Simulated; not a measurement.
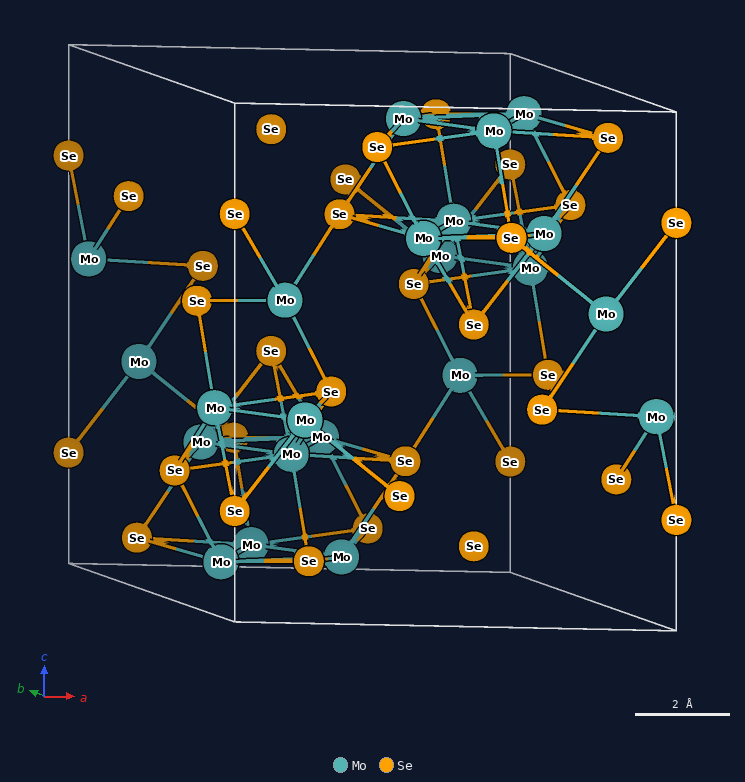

Fig. 1: The input geometry (ball-and-stick view of the cell 3 times as large as that of the calculation, set on its symmetry axes, seen slightly off an axis).

## Run report: Mo$_{3}$Se$_{4}$, field-gradient calculation

System: Mo$_{3}$Se$_{4}$ (14 atoms in the cell).
Method: DFT, PBE, plane waves, PAW, no spin polarisation.

The structure derives from an entry of the Crystallography Open Database. Some settings of this run were made unusual or wrong on purpose.

### Input file
```yaml
crystal:
  lattice:
    - [4.7724994633, 2.7554038498, 3.73667]
    - [-4.7724994633, 2.7554038498, 3.73667]
    - [0.0, -5.5108076996, 3.73667]
  atoms:
    - { symbol: Mo, position: [0.223, 0.4129, 0.5461] }
    - { symbol: Mo, position: [0.5461, 0.223, 0.4129] }
    - { symbol: Mo, position: [0.4129, 0.5461, 0.223] }
    - { symbol: Mo, position: [0.777, 0.5871, 0.4539] }
    - { symbol: Mo, position: [0.4539, 0.777, 0.5871] }
    - { symbol: Mo, position: [0.5871, 0.4539, 0.777] }
    - { symbol: Se, position: [0.3792, 0.1274, 0.7447] }
    - { symbol: Se, position: [0.7447, 0.3792, 0.1274] }
    - { symbol: Se, position: [0.1274, 0.7447, 0.3792] }
    - { symbol: Se, position: [0.6208, 0.8726, 0.2553] }
    - { symbol: Se, position: [0.2553, 0.6208, 0.8726] }
    - { symbol: Se, position: [0.8726, 0.2553, 0.6208] }
    - { symbol: Se, position: [0.2137, 0.2137, 0.2137] }
    - { symbol: Se, position: [0.7863, 0.7863, 0.7863] }
kpoints:
  mp_grid: { grid: [1, 1, 1] }
scf:
  occupations: { method: fermi_dirac, width: 0.05 }
  max_iter: 80
hamiltonian:
  xc: pbe
  pseudopotentials: { kind: paw }
output:
  forces: true
  stress: true
  populations: true
  efg: { quadrupole_moments_barn: { Mo: -0.022 }, contact_densities: true }
```

Launch command:
```bash
dft run input.yaml --threads 4 --pin off --max-ram 8192MiB --backend cpu --events-out ev --progress --plain --runs-dir out
```

### What the program printed
```
Mo: output.efg is read without spin–orbit coupling, which moves field gradients at and beside such atoms by some per cent and up to a factor of two; PAW files take it under magnetization.noncollinear and magnetization.spin_orbit
Engine: dft, x86_64-unknown-linux-gnu
Pseudopotentials: kind: paw
Pseudopotential: Mo, paw, valence charge 14, recommended cutoff 420 eV (normal), Mo.paw
Pseudopotential: Se, paw, valence charge 16, recommended cutoff 420 eV (normal), Se.paw
Functional definition: PBE
  parameter kappa = 0.804
  parameter beta = 0.06672455060314922
  exchange = pbe_x(kappa = kappa, mu = beta*pi^2/3)
  correlation = pbe_c(beta = beta)
Crystal: 14 atoms, lattice volume = 294.827 Å³
Basis set: ecut = 420 eV, 5773 PW (Γ), exchange–correlation on 90×90×90 points (8 copies of the dense FFT grid, shifted against one another)
Bands: 128, of which v1, the nominal top of the filled ones, is band 106 counted from 1 (105 counted from 0)
Symmetry: 6 space group operations
Space group: R-3 (ITA 148), of the structure as read, at distance tolerance 6.7e-5 Å
k-points: 1
Non-local potential: Mo, projectors of the file, l = 0: 3, l = 1: 2, l = 2: 2, l = 3: 1
Non-local potential: Se, projectors of the file, l = 0: 2, l = 1: 2, l = 2: 3, l = 3: 1
PAW form: soft (Blöchl's): semilocal exchange-correlation on the pseudo side does not see the compensation charge
PAW one-centre angular grid: Mo, 590 points (default); XC on 64 Gauss nodes
PAW one-centre angular grid: Se, 590 points (default); XC on 64 Gauss nodes
Initial density: superposition of atomic densities (neutral atoms: chi_scale 0, normalization atom), corrected by the library's trained network
Initial wavefunctions: pseudopotential atomic-orbital guess
Functional: x = pbe(κ = 0.804, μ = 0.2195149727645171), c = pbe(β = 0.06672455060314922)
SCF iter   1: F=—  HF=-73496.251750 eV  |F-HF|=—  |Δ(HF+E_count)|=         —  Δρ=1.85e-2  dr2=9.88e-1  ethr=1.77e-3  ⟨swp⟩=6.0  Hψ=429  notcnv=0  defer=7
preconditioner: auto → Resta (q_TF=auto, 2.582 Å⁻¹)  ε∞=7.6  [insulator: Δε(μ)=0.753 eV  Ē_g=7.713 eV  σ=0.050 eV  W_gap=1.00  n_scr=80 (ndim 8)  ℏωp=19.8 eV  f_vac=0.095  D(μ)=0.09/eV (n_scr^D=0)  ε∞_Penn≈7.6]
SCF iter   2: F=—  HF=-73496.050248 eV  |F-HF|=—  |Δ(HF+E_count)|=   2.02e-1  Δρ=9.23e-3  dr2=1.92e-1  ethr=4.66e-4  ⟨swp⟩=2.0  Hψ=164  notcnv=0  defer=9
SCF iter   3: F=—  HF=-73496.009252 eV  |F-HF|=—  |Δ(HF+E_count)|=   4.10e-2  Δρ=3.67e-3  dr2=3.91e-2  ethr=9.04e-5  ⟨swp⟩=2.0  Hψ=164  notcnv=0  defer=9
SCF iter   4: F=—  HF=-73496.002502 eV  |F-HF|=—  |Δ(HF+E_count)|=   6.75e-3  Δρ=8.02e-4  dr2=1.81e-3  ethr=1.85e-5  ⟨swp⟩=2.0  Hψ=168  notcnv=0  defer=9
SCF iter   5: F=—  HF=-73496.002706 eV  |F-HF|=—  |Δ(HF+E_count)|=   2.05e-4  Δρ=2.64e-4  dr2=2.31e-4  ethr=8.53e-7  ⟨swp⟩=2.0  Hψ=219  notcnv=0  defer=9
SCF iter   6: F=—  HF=-73496.002694 eV  |F-HF|=—  |Δ(HF+E_count)|=   1.20e-5  Δρ=1.02e-4  dr2=3.32e-5  ethr=1.09e-7  ⟨swp⟩=2.0  Hψ=189  notcnv=0  defer=9
SCF iter   7: F=—  HF=-73496.002759 eV  |F-HF|=—  |Δ(HF+E_count)|=   6.49e-5  Δρ=2.55e-5  dr2=2.22e-6  ethr=1.56e-8  ⟨swp⟩=2.0  Hψ=228  notcnv=0  defer=9
SCF iter   8: F=—  HF=-73496.002759 eV  |F-HF|=—  |Δ(HF+E_count)|=   3.80e-7  Δρ=1.41e-5  dr2=5.62e-7  ethr=1.05e-9  ⟨swp⟩=2.0  Hψ=221  notcnv=0  defer=9
SCF iter   9: F=-73496.002760 eV  HF=-73496.002760 eV  |F-HF|=4.69e-8  |Δ(HF+E_count)|=   8.31e-7  Δρ=3.59e-6  dr2=4.28e-8  ethr=4.72e-11  ⟨swp⟩=9.0  Hψ=598  notcnv=0
SCF 1 converged in 9 iterations: F = -73496.002760 eV  dr2 = 4.28e-8
  greatest PAW one-centre occupation: 1.000 electrons in one spin orbital (limit 2), on the Se atom at site 10 (counted from 0), in its partial waves of l = 2
```

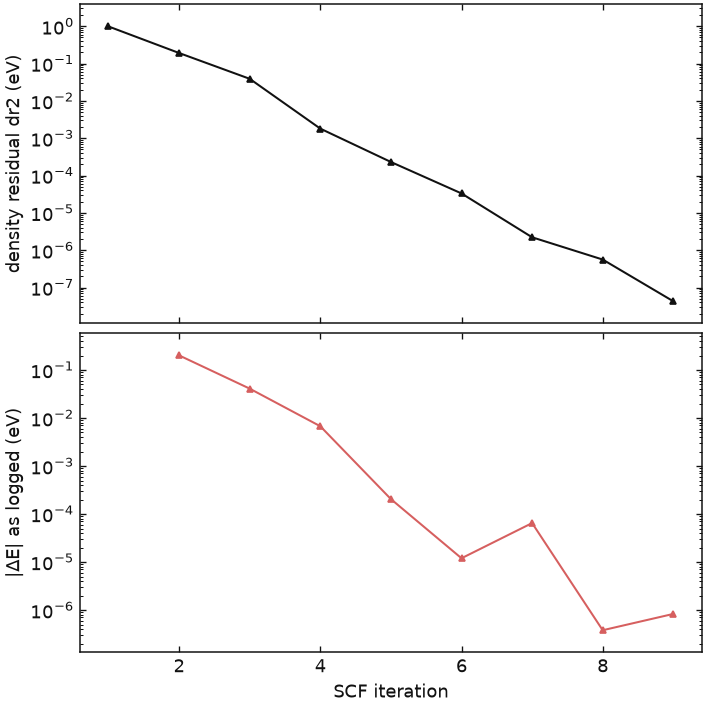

Fig. 2: Convergence of the self-consistent field: density residual dr2 and size of the energy change against the SCF iteration. The residual falls at every step.

```
SCF converged after 9 iterations
Free energy (F): -73496.002760 eV
Harris-Foulkes:  -73496.002760 eV  (|F-HF|=4.69e-8)
Internal energy: -73495.991041 eV  (E = F + TS)
E sigma→0 (E₀):  -73495.996900 eV
Entropy (-TS):   -0.011719 eV (-0.837 meV/atom)
Fermi energy:    12.167962 eV
--- Per-component energies (eV) ---
  E_band       = -3685.466893
  E_kinetic    = 3605.502909
  E_local      = -28372.568620  (includes V_loc(G=0)·N_el)
  E_nonlocal   = -3898.578610
  E_hartree    = 13133.129278
  E_xc         = -1937.286032
  E_vxc        = -2163.566497  (∫ρ·V_xc dr)
  E_paw        = -34504.722655  (= ΣΔE_a)
  E_vpaw       = 877.495620  (= ΣTr[D̂ρ^β])
  E_aug_tail   = -0.004424  (compensation charges beyond the density's cutoff)
  E_ewald      = -21521.462888
  E_smearing   = -0.011719  (= −TS)
  E_closure    = -0.000000  (closes the sum)
  Σ components = -73496.002760   (vs F -73496.002760, Δ=0.00e0)
--- Forces (eV/Å), atoms counted from 1 ---
  atom   1  Mo    -0.06480813    -0.37364794     0.43657309
  atom   2  Mo     0.35599267     0.13069848     0.43657309
  atom   3  Mo    -0.29118454     0.24294946     0.43657309
  atom   4  Mo     0.06480813     0.37364794    -0.43657309
  atom   5  Mo    -0.35599267    -0.13069848    -0.43657309
  atom   6  Mo     0.29118454    -0.24294946    -0.43657309
  atom   7  Se     0.65448983     0.06335589     0.25647269
  atom   8  Se    -0.38211272     0.53512688     0.25647269
  atom   9  Se    -0.27237711    -0.59848276     0.25647269
  atom  10  Se    -0.65448983    -0.06335589    -0.25647269
  atom  11  Se     0.38211272    -0.53512688    -0.25647269
  atom  12  Se     0.27237711     0.59848276    -0.25647269
  atom  13  Se    -0.00000000     0.00000000    -0.42459904
  atom  14  Se     0.00000000    -0.00000000     0.42459904
  max |Σ_I F_I| component: 2.22e-16 eV/Å
--- Stress (GPa, compression-positive) ---
        0.662713       0.000000       0.000000
       -0.000000       0.662713      -0.000000
        0.000000       0.000000       1.743199
  P = ⅓ Tr σ = 1.0229 GPa (10.229 kbar)
--- PAW observables at the nuclei: V_zz in 10²¹ V/m², potentials from the cell's mean, atoms counted from 1 ---
  atom   1  Mo V_zz =    +6.393768   η = 0.8579   by run symmetry: allowed   C_q = -3.4012 MHz
            electrostatic potential = -6352.888066 V   contact ρ = 595252.128105 e/Å³
  atom   2  Mo V_zz =    +6.393768   η = 0.8579   by run symmetry: allowed   C_q = -3.4012 MHz
            electrostatic potential = -6352.888066 V   contact ρ = 595252.128106 e/Å³
  atom   3  Mo V_zz =    +6.393768   η = 0.8579   by run symmetry: allowed   C_q = -3.4012 MHz
            electrostatic potential = -6352.888066 V   contact ρ = 595252.128104 e/Å³
  atom   4  Mo V_zz =    +6.393768   η = 0.8579   by run symmetry: allowed   C_q = -3.4012 MHz
            electrostatic potential = -6352.888066 V   contact ρ = 595252.128105 e/Å³
  atom   5  Mo V_zz =    +6.393768   η = 0.8579   by run symmetry: allowed   C_q = -3.4012 MHz
            electrostatic potential = -6352.888066 V   contact ρ = 595252.128106 e/Å³
  atom   6  Mo V_zz =    +6.393768   η = 0.8579   by run symmetry: allowed   C_q = -3.4012 MHz
            electrostatic potential = -6352.888066 V   contact ρ = 595252.128104 e/Å³
  atom   7  Se V_zz =   -18.638623   η = 0.8401   by run symmetry: allowed
            electrostatic potential = -4713.315817 V   contact ρ = 262883.931692 e/Å³
  atom   8  Se V_zz =   -18.638623   η = 0.8401   by run symmetry: allowed
            electrostatic potential = -4713.315817 V   contact ρ = 262883.931690 e/Å³
  atom   9  Se V_zz =   -18.638623   η = 0.8401   by run symmetry: allowed
            electrostatic potential = -4713.315817 V   contact ρ = 262883.931688 e/Å³
  atom  10  Se V_zz =   -18.638623   η = 0.8401   by run symmetry: allowed
            electrostatic potential = -4713.315817 V   contact ρ = 262883.931692 e/Å³
  atom  11  Se V_zz =   -18.638623   η = 0.8401   by run symmetry: allowed
            electrostatic potential = -4713.315817 V   contact ρ = 262883.931690 e/Å³
  atom  12  Se V_zz =   -18.638623   η = 0.8401   by run symmetry: allowed
            electrostatic potential = -4713.315817 V   contact ρ = 262883.931688 e/Å³
  atom  13  Se V_zz =    -9.756783   η = 0.0000   by run symmetry: allowed
            electrostatic potential = -4714.350973 V   contact ρ = 262883.974124 e/Å³
  atom  14  Se V_zz =    -9.756783   η = 0.0000   by run symmetry: allowed
            electrostatic potential = -4714.350973 V   contact ρ = 262883.974124 e/Å³
--- Band table (eV) ---
  k-point 0: bands = ["-48.8017", "-48.7195", "-48.6716", "-48.6716", "-48.6407", "-48.6407", "-36.2217", "-36.2217", "-36.2217", "-36.2213", "-36.2213", "-36.2213", "-36.2171", "-36.2170", "-36.2169", "-36.2169", "-36.2166", "-36.2166", "-36.1615", "-36.1614", "-36.1614", "-36.1612", "-36.1612", "-36.1611", "-36.1164", "-36.1161", "-36.1161", "-36.1156", "-36.1156", "-36.1155", "-36.1067", "-36.1063", "-36.1063", "-36.1061", "-36.1060", "-36.1060", "-35.1738", "-35.1738", "-35.1738", "-35.1738", "-35.1517", "-35.1517", "-35.1517", "-35.1517", "-35.1411", "-35.1411", "-23.4551", "-23.2490", "-23.1340", "-23.1340", "-23.0863", "-23.0863", "-23.0512", "-22.7670", "-22.7670", "-22.7198", "-22.7198", "-22.6757", "-22.6585", "-22.5743", "-22.5415", "-22.5415", "-22.5030", "-22.5030", "-2.4190", "-1.4191", "-1.4191", "-1.2463", "-1.1499", "-1.1499", "-0.5250", "-0.2420", "6.1997", "6.1997", "6.7020", "6.7180", "6.7180", "6.9863", "7.4664", "7.5354", "7.6425", "7.6425", "8.0066", "8.0066", "8.2787", "8.3998", "8.3998", "8.6477", "8.6477", "8.6863", "9.1754", "9.3929", "10.0554", "10.0554", "10.1863", "10.1863", "10.2037", "10.3219", "10.3219", "11.0030", "11.0030", "11.0633", "11.2734", "11.7388", "11.8976", "11.8976", "12.4373", "12.4373", "13.4945", "13.5432", "13.5432", "13.9699", "13.9699", "14.2480", "14.4396", "14.7210", "14.7210", "14.8014", "14.8014", "15.3050", "15.4730", "15.7165", "15.7165", "15.7311", "15.7311", "16.6375", "17.0368", "17.8112"]
--- Löwdin populations: 14 sites ---
  site symbol       q [e]
     0     Mo     13.7844
     1     Mo     13.7844
     2     Mo     13.7844
     3     Mo     13.7844
     4     Mo     13.7844
     5     Mo     13.7844
     6     Se     16.0004
     7     Se     16.0004
     8     Se     16.0004
     9     Se     16.0004
    10     Se     16.0004
    11     Se     16.0004
    12     Se     16.2038
    13     Se     16.2038
  spilling = 0.004167 (of n_electrons = 212.000000)
```

### Outcome

| quantity | value |
| --- | --- |
| outcome | converged |
| space group (tolerance 0.01 Å) | R-3 (148) |
| electrons treated | 212 |
| free energy | −73496.0028 eV |
| Fermi energy | 12.168 eV |
| pressure | 1.02 GPa |
| field gradient V_zz (10²¹ V/m²) | Mo 6.39, Mo 6.39, Mo 6.39, Mo 6.39, Mo 6.39, Mo 6.39, Se −18.64, Se −18.64 (the first 8 of 14 sites) |
| largest force (length of the vector) | 0.706 eV/Å |
| hardware | 4 threads of Intel Xeon @ 2.50GHz (Skylake/Cascade Lake), 64 GiB of memory available, shared host |
| wall time | 4.2 s (CPU time 12 s) |
| peak memory | 0.59 GiB |

### What went wrong

A setting was made wrong on purpose: one k-point for a small cell (`kpoints.mp_grid.grid`). One point cannot sample the zone of a small cell. The program still converged; that alone doesn't make its numbers results for the intended system. Warnings of the run: the field gradients leave out spin–orbit coupling.
